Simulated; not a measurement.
```yaml
crystal:
  lattice:
    - [2.49824, 0.00000, 0.00000]
    - [-1.24912, 2.16354, 0.00000]
    - [0.00000, 0.00000, 6.63570]
  atoms:
    - { symbol: B, position: [0.33333, 0.66667, 0.25000] }
    - { symbol: B, position: [0.66667, 0.33333, 0.75000] }
    - { symbol: N, position: [0.33333, 0.66667, 0.75000] }
    - { symbol: N, position: [0.66667, 0.33333, 0.25000] }
```

Space group P6_3/mmc; the calculation finds a residual pressure of about 5 GPa at this fixed cell.

Method: DFT PBE, scalar-relativistic, plane waves, PAW.

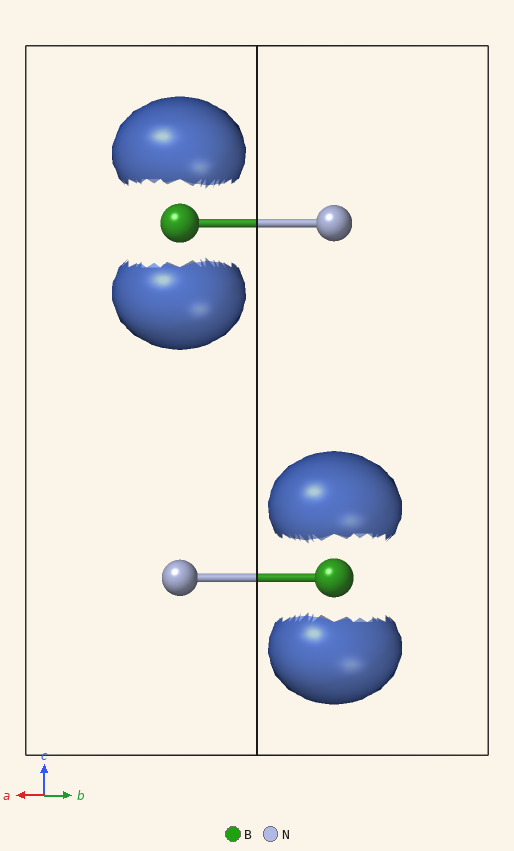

BN. Where the extra electron sits when 0.25 electron is added to the 4-atom cell of the calculation (uniform compensating background, atoms fixed); the change of density for each carrier, counted positive where the carrier is: blue surfaces at +0.06, none at −0.06 1/Å³, in the conventional cell seen along [110] (the regions close to the nuclei are left out). Cores are masked to 0.7 Å (B) and 0.6 Å (N).

The plotted fields are those of the smooth pseudo-waves, so they aren't physical inside the PAW spheres.

**Describe the change of density.**

Summed over atomic cells sized by the Bader volumes, the added electron divides as N about 80 % and B about 20 %; these cells fill 10 % (B) and 90 % (N) of the volume.
Over the whole cell, outside the cores, it is densest at the edge of the masked core of B.
The counter-flow of charge adds up to under 0.1 e for each carrier.
These are shares of the net change, screening included; the states that take the carrier can be more concentrated.
This is very heavy doping, far beyond the dilute limit.

Run times: 15 s (electron) and 15 s (base cell), on 2 threads of Intel(R) Xeon(R) 6975P-C (Granite Rapids) (shared host).
